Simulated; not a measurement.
The input:

```yaml
crystal:
  lattice:
    - [5.175256, 0.0, 0.0]
    - [0.0, 5.175256, 0.0]
    - [0.0, 0.0, 5.175256]
  atoms:
    - { symbol: Sn, position: [0.0, 0.0, 0.0] }
    - { symbol: Sn, position: [0.5, 0.0, 0.5] }
    - { symbol: Sn, position: [0.5, 0.5, 0.0] }
    - { symbol: Sn, position: [0.0, 0.5, 0.5] }
    - { symbol: O, position: [0.661098, 0.838902, 0.161098] }
    - { symbol: O, position: [0.838902, 0.161098, 0.661098] }
    - { symbol: O, position: [0.161098, 0.661098, 0.838902] }
    - { symbol: O, position: [0.338902, 0.338902, 0.338902] }
    - { symbol: O, position: [0.661098, 0.661098, 0.661098] }
    - { symbol: O, position: [0.838902, 0.338902, 0.161098] }
    - { symbol: O, position: [0.161098, 0.838902, 0.338902] }
    - { symbol: O, position: [0.338902, 0.161098, 0.838902] }
hamiltonian:
  xc: r2scan
  pseudopotentials: { kind: paw }
kpoints:
  mp_grid: { grid: [5, 5, 5] }
  band_path:
    path:
      - [[0.0, 0.0, 0.0], [0.0, 0.5, 0.0], [0.5, 0.5, 0.0], [0.0, 0.0, 0.0], [0.5, 0.5, 0.5], [0.0, 0.5, 0.0]]
      - [[0.5, 0.5, 0.0], [0.5, 0.5, 0.5]]
    npoints: 10
scf:
  occupations: { method: fermi_dirac, width: 0.05 }
  n_extra_bands: 30
output:
  forces: true
  stress: true
  eigenvalues: true
  fatbands: true
  write_density: true
  write_potential: true
  elf: true
  volumetric_format: npy
```

System: SnO2, space group Pa-3, 12 atoms in the cell.

r2SCAN, built-in PAW, no spin polarisation, no spin-orbit coupling, 5×5×5 k mesh, 500 eV cutoff.

Predict the main features of the band structure. The path is Γ–X–M–Γ–R–X|M–R.

The bands leave a gap. The gap along this path is 1.12 eV and indirect, from the valence-band top between X and M to the conduction-band bottom at Γ; the smallest direct gap is 1.18 eV, at Γ. At X the top valence band lies only 0.01 eV lower. The top valence band spans 0.6 eV and the lowest conduction band 4.5 eV. The direct gaps are 5.49 eV at M, 4.26 eV at X and 1.18 eV at Γ.

The PAW data sets were made with another functional. LDA, GGA and most meta-GGA functionals understate gaps. The cell is at −9 GPa in this functional. The usual form of SnO2 is rutile.

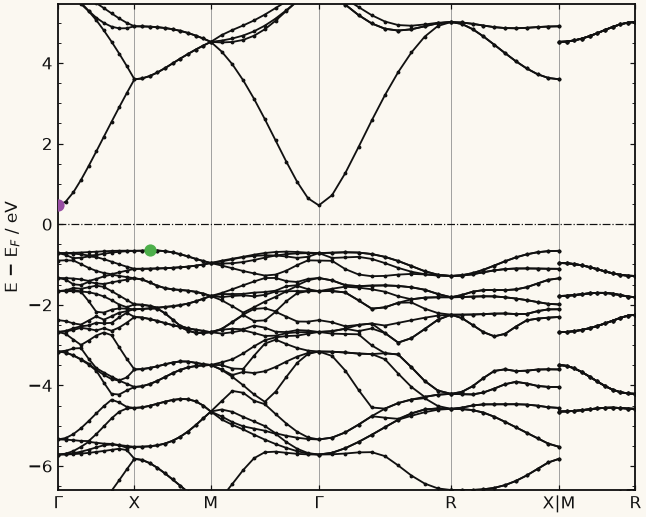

Band structure. Energies are counted from the Fermi level.

A run of the r2SCAN band structure behind this (12 atoms in its input) took 24 s of wall time on 4 threads of Arm Neoverse V1, with a peak memory of 1 GiB. The command was `dft run input.yaml --threads 4 --pin off --max-ram 11264MiB --backend cpu --events-out ev --progress --plain --runs-dir out`. The host was shared, and the program was a development build.
